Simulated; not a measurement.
**Ni₃Si: 5 runs along one coordinate**

System: Ni₃Si (4 atoms in the cell).
Method: Kohn-Sham DFT of a periodic cell, PBEsol, built-in PAW, spin-polarised.

The 5 runs differ only in the geometry, by an even scaling of the cell at fixed fractional positions. The structure derives from an entry of the Crystallography Open Database.

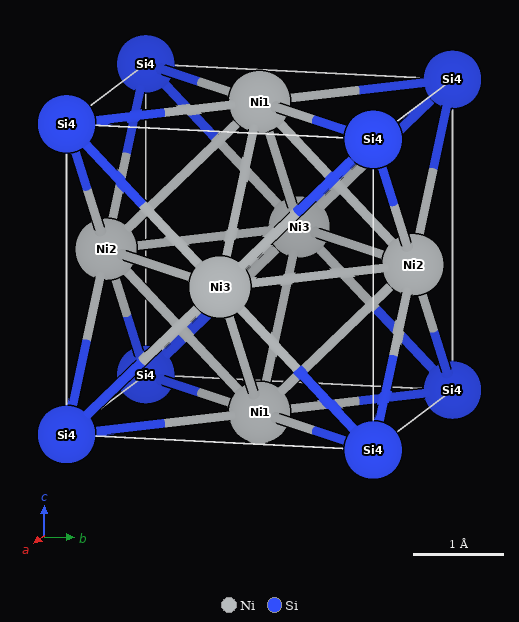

Figure 1. The structure of run 3 (ball-and-stick view of the cell of the calculation, seen slightly off an axis; atoms are numbered from 1 in the order of the input).

**Input of run 3**
```yaml
crystal:
  lattice:
    - [3.542, 0.0, 0.0]
    - [0.0, 3.542, 0.0]
    - [0.0, 0.0, 3.542]
  atoms:
    - { symbol: Ni, position: [0.5, 0.5, 0.0], spin: 1.0 }
    - { symbol: Ni, position: [0.5, 0.0, 0.5], spin: 1.0 }
    - { symbol: Ni, position: [0.0, 0.5, 0.5], spin: 1.0 }
    - { symbol: Si, position: [0.0, 0.0, 0.0] }
hamiltonian:
  xc: pbesol
  pseudopotentials: { kind: paw }
magnetization:
  spin_polarized: true
kpoints:
  mp_grid: { grid: [8, 8, 8] }
scf:
  occupations: { method: fermi_dirac, width: 0.05 }
output:
  forces: true
  stress: true
  eigenvalues: true
```

Command:
```bash
dft run input.yaml --threads 2 --pin off --max-ram 5632MiB --backend cpu --events-out ev --progress --plain --runs-dir out
```

Run 4 differs from it as follows:
```diff
-    - [3.542, 0.0, 0.0]
-    - [0.0, 3.542, 0.0]
-    - [0.0, 0.0, 3.542]
+    - [3.5654576373, 0.0, 0.0]
+    - [0.0, 3.5654576373, 0.0]
+    - [0.0, 0.0, 3.5654576373]
```

**Results, with one run withheld**

| run | volume per atom (Å³) | free energy per atom, from the lowest run given (meV) | pressure (GPa) |
| --- | --- | --- | --- |
| 1 | 10.665 | 0.00 | −6.40 |
| 2 | 10.887 | 11.79 | −10.51 |
| 3 | 11.109 | 28.94 | −14.14 |
| 4 | 11.331 | ? | ? |
| 5 | 11.776 | 106.60 | −22.66 |

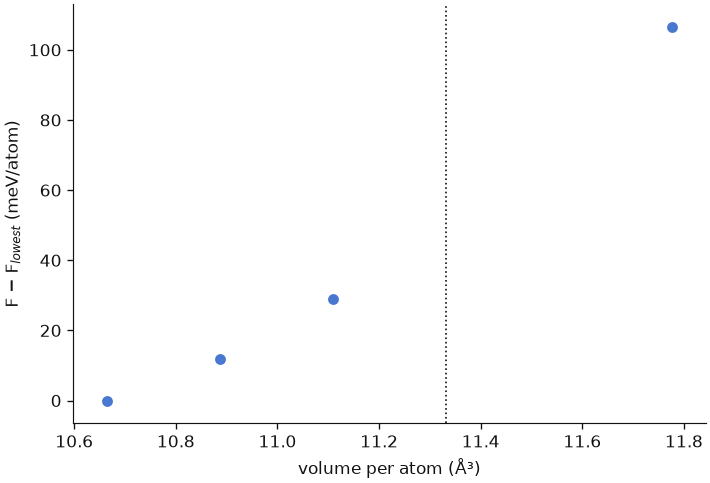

Figure 2. Free energy per atom of the runs given; the dotted line marks run 4.

Fit the runs given and predict run 4.

A quadratic polynomial in V^(−2/3) (the Birch–Murnaghan form), fitted to the 4 runs given, misses them by at most 0.04 meV per atom. With x = V^(−2/3) − 0.20101 Å⁻², it reads F = 27.791 − 7174.2 x + 3.7297e+05 x² (meV per atom). At run 4 it gives 50.68 meV per atom, and the run itself gives 50.82. The slope of the fit gives a pressure −dF/dV of −17.29 GPa there, and the run prints −17.34 GPa. The two needn't agree exactly: the fit is approximate, and the printed stress carries an error of its own. The fit has no minimum inside this range.

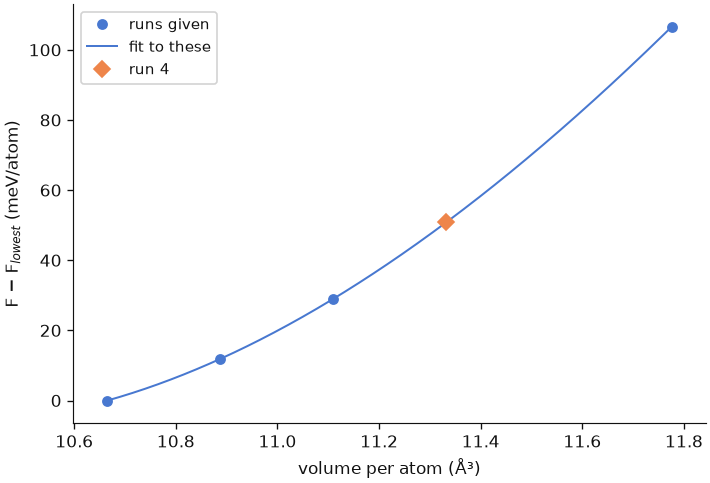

Figure 3. The fit and the withheld run.

**Output, shortened to warnings, some set-up lines, iterations and results (run 4)**
```
WARN: the starting moments were not kept: the SCF closed with an absolute magnetisation of 2.1e-6 μB, where they sum to 3 μB in size (3 sites). That is at most 0.1 of that sum. Measured as dr2_m measures the in/out step, that magnetisation stands 2.6e-12 eV from none, at or under the dr2_threshold of 1.0e-7 eV: it is no larger than a step whose dr2_m would equal this threshold. The system may …
Basis set: ecut = 420 eV, 895 PW (Γ), exchange–correlation on 48×48×48 points (8 copies of the dense FFT grid, shifted against one another)
Symmetry: 48 space group operations
k-points: 35 of 512
Initial density: superposition of atomic densities (chi_scale 0.1, normalization cell)
[...]
SCF iter   1: F=—  HF=-18035.390042 eV  |F-HF|=—  |Δ(HF+E_count)|=         —  Δρ=1.29e-1 (↑1.29e-1 ↓6.46e-2)  dr2=1.63e0  dr2_m=3.66e0  M=0.485 μB ∫|m|=0.688 μB  β_m=0.30  …
SCF iter   2: F=—  HF=-18035.188818 eV  |F-HF|=—  |Δ(HF+E_count)|=   2.01e-1  Δρ=9.01e-2 (↑6.62e-2 ↓9.01e-2)  dr2=5.36e-1  dr2_m=2.46e0  M=0.262 μB ∫|m|=0.439 μB  β_m=0.56  …
SCF iter   3: F=—  HF=-18037.302399 eV  |F-HF|=—  |Δ(HF+E_count)|=    2.11e0  Δρ=5.34e-2 (↑2.85e-2 ↓5.34e-2)  dr2=5.49e-1  dr2_m=6.62e-1  M=0.168 μB ∫|m|=0.296 μB  β_m=0.78  …
SCF iter   4: F=—  HF=-18038.462518 eV  |F-HF|=—  |Δ(HF+E_count)|=    1.16e0  Δρ=2.92e-2 (↑1.77e-2 ↓2.92e-2)  dr2=8.25e-1  dr2_m=1.46e-2  M=0.037 μB ∫|m|=0.085 μB  β_m=0.79  …
SCF iter   5: F=—  HF=-18038.304966 eV  |F-HF|=—  |Δ(HF+E_count)|=   1.58e-1  Δρ=1.03e-2 (↑1.03e-2 ↓3.01e-3)  dr2=3.45e-2  dr2_m=6.77e-3  M=0.029 μB ∫|m|=0.053 μB  β_m=0.89  …
SCF iter   6: F=—  HF=-18038.308824 eV  |F-HF|=—  |Δ(HF+E_count)|=   3.86e-3  Δρ=4.76e-3 (↑2.49e-3 ↓4.76e-3)  dr2=1.55e-2  dr2_m=6.45e-4  M=-0.008 μB ∫|m|=0.010 μB  β_m=0.95  …
SCF iter   7: F=—  HF=-18038.310430 eV  |F-HF|=—  |Δ(HF+E_count)|=   1.61e-3  Δρ=4.69e-4 (↑4.69e-4 ↓1.32e-4)  dr2=1.02e-4  dr2_m=2.46e-5  M=-0.004 μB ∫|m|=0.005 μB  β_m=0.97  …
SCF iter   8: F=—  HF=-18038.310412 eV  |F-HF|=—  |Δ(HF+E_count)|=   1.81e-5  Δρ=1.71e-4 (↑8.68e-5 ↓1.71e-4)  dr2=5.01e-6  dr2_m=6.38e-6  M=-0.001 μB ∫|m|=0.002 μB  β_m=0.99  …
SCF iter   9: F=—  HF=-18038.310404 eV  |F-HF|=—  |Δ(HF+E_count)|=   7.48e-6  Δρ=3.74e-5 (↑3.74e-5 ↓2.61e-5)  dr2=1.27e-6  dr2_m=1.47e-8  M=-0.000 μB ∫|m|=0.000 μB  β_m=0.96  …
SCF iter  10: F=—  HF=-18038.310404 eV  |F-HF|=—  |Δ(HF+E_count)|=   2.94e-8  Δρ=1.95e-5 (↑1.58e-5 ↓1.95e-5)  dr2=4.13e-7  dr2_m=1.70e-9  M=0.000 μB ∫|m|=0.000 μB  β_m=0.98  …
SCF iter  11: F=—  HF=-18038.310404 eV  |F-HF|=—  |Δ(HF+E_count)|=   4.11e-9  Δρ=4.29e-6 (↑2.89e-6 ↓4.29e-6)  dr2=1.68e-8  dr2_m=2.36e-10  M=0.000 μB ∫|m|=0.000 μB  β_m=0.99  …
SCF iter  12: F=-18038.310404 eV  HF=-18038.310404 eV  |F-HF|=1.11e-9  |Δ(HF+E_count)|=  5.46e-11  Δρ=9.84e-7 (↑9.84e-7 ↓9.21e-7)  dr2=1.23e-9  dr2_m=5.22e-13  M=0.000 μB …
SCF 1 converged in 12 iterations: F = -18038.310404 eV  dr2 = 1.23e-9
WARN: the starting moments were not kept: the SCF closed with an absolute magnetisation of 2.1e-6 μB, where they sum to 3 μB in size (3 sites). That is at most 0.1 of that sum. Measured as dr2_m measures the in/out step, that magnetisation stands 2.6e-12 eV from none, at or under the dr2_threshold …
SCF converged after 12 iterations
Magnetization: 0.0000 μB (29.0000 up, 29.0000 down)
Absolute magnetization: 0.0000 μB (∫|ρ↑−ρ↓|, with the PAW one-centre terms)
Spin contamination: 0.0000 ħ² per cell (⟨S²⟩ above its minimum at these occupations)
Per-site moments (μB) at R_I (Å): [(4.607926689436276e-7, 1.039978200264381), (4.607926684829114e-7, 1.039978200264381), (4.607926688555482e-7, 1.039978200264381), (-1.256989751374773e-7, 1.039978200264381)]
Free energy (F): -18038.310404 eV
Harris-Foulkes:  -18038.310404 eV  (|F-HF|=1.11e-9)
Internal energy: -18038.291317 eV  (E = F + TS)
E sigma→0 (E₀):  -18038.300861 eV
Entropy (-TS):   -0.019087 eV (-4.772 meV/atom)
Fermi energy:    16.291878 eV
--- Per-component energies (eV) ---
  E_band       = -902.970150
  E_kinetic    = 892.140203
  E_local      = -11855.119179  (includes V_loc(G=0)·N_el)
  E_nonlocal   = 1935.899295
  E_hartree    = 5039.825521
  E_xc         = -309.443094
  E_vxc        = -376.648167  (∫ρ·V_xc dr)
[...]
```

Warnings of the run: starting moments were lost or changed.
